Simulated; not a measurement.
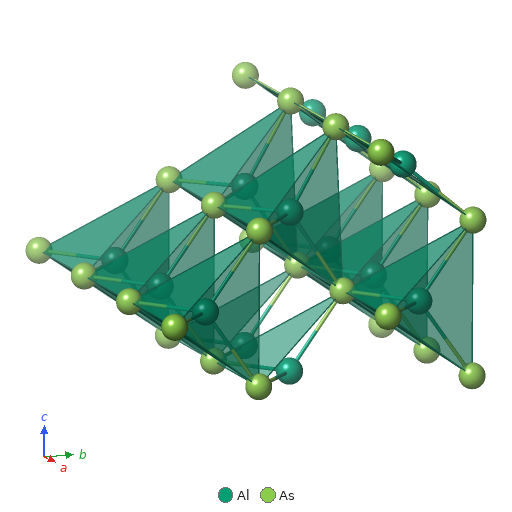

System: H on a slab of content AlAs. The picture shows the clean slab (repeated in the plane, vacuum cut away).

Starting cell:
```yaml
crystal:
  lattice:
    - [8.01040, 0.00000, 0.00000]
    - [0.00000, 5.66420, 0.00000]
    - [0.00000, 0.00000, 23.00780]
  atoms:
    - { symbol: Al, position: [0.25000, 0.50000, 0.36944] }
    - { symbol: Al, position: [0.75000, 0.50000, 0.36944] }
    - { symbol: As, position: [0.50000, 0.25000, 0.36944] }
    - { symbol: As, position: [0.00000, 0.25000, 0.36944] }
    - { symbol: Al, position: [0.50000, 0.00000, 0.45648] }
    - { symbol: Al, position: [0.00000, 0.00000, 0.45648] }
    - { symbol: As, position: [0.75000, 0.75000, 0.45648] }
    - { symbol: As, position: [0.25000, 0.75000, 0.45648] }
    - { symbol: Al, position: [0.75000, 0.50268, 0.54783] }
    - { symbol: Al, position: [0.25000, 0.50268, 0.54783] }
    - { symbol: As, position: [0.00000, 0.25386, 0.54404] }
    - { symbol: As, position: [0.50000, 0.25386, 0.54404] }
    - { symbol: Al, position: [0.00000, 0.92627, 0.61083] }
    - { symbol: Al, position: [0.50000, 0.92627, 0.61083] }
    - { symbol: As, position: [0.25000, 0.71708, 0.64097] }
    - { symbol: As, position: [0.75000, 0.71708, 0.64097] }
```

Calculation: adsorption at several starting sites on a slab cut from the named crystal, one adsorbate a surface cell, the lower planes held, the adsorption energy counts from the clean slab and the free, spin-polarised adsorbate, negative where bound, plane waves with PAW datasets, Γ-centred k mesh. Level: PBE with D3(BJ), collinear spin.

```csv
setting,value
crystal formula,AlAs
crystal space group number,216
Miller index h,1
Miller index k,1
Miller index l,0
top plane,AlAs
bottom plane,AlAs
planes,4
surface cell,"(2, 1)"
slab thickness as cut,6.01 Å
vacuum,17 Å
surface area,45.37 Å²
wave cutoff,420 eV
k mesh,4×5×1
occupations,Gaussian
smearing width,0.05 eV
boundary,dipole corrected
adsorbate,H
```

Sites are named by a rule of distances and placed in fractions of the cell vectors a and b; the slab's top layers relax too; key: 1 = top site at (0.75, 0.72); 2 = hollow site at (0.75, 0.19).

Predict the adsorption energy of each starting site.

The adsorbate slid sideways from no. 1 (by 0.7 Å) and no. 2 (by 0.5 Å). Among these starts the lowest is no. 1, at −1.495 eV; no. 2 is 0.805 eV higher.

| starting site | adsorption energy (eV) | height over highest slab atom (Å) | lateral move (Å) | dipole change (e Å) |
| --- | --- | --- | --- | --- |
| no. 1 | −1.495 | 0.684 | 0.74 | 0.274 |
| no. 2 | −0.690 | −0.091 | 0.47 | −0.001 |

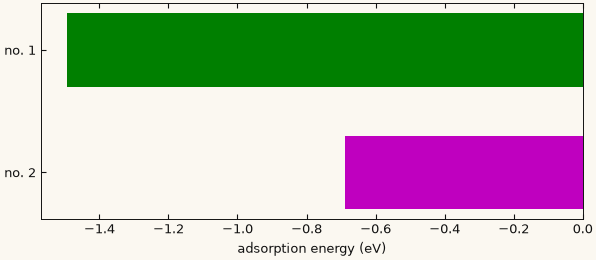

Keep in mind: bands overlap; odd k mesh can miss points on the zone edge; starting moments lost; xc potential rough in thin density.

Timing: 3 timed runs behind this (PBE+D3(BJ) relaxation; inputs of 16 to 17 atoms) took 51 s to 8.7 min of wall time each, on 4 threads of Intel Xeon 6975P-C (Granite Rapids). Launch command: `dft run input.yaml --threads 4 --pin off --max-ram 10240MiB --backend cpu --events-out ev --progress --plain --runs-dir out`. The hosts were shared with other jobs. The program was a development build.
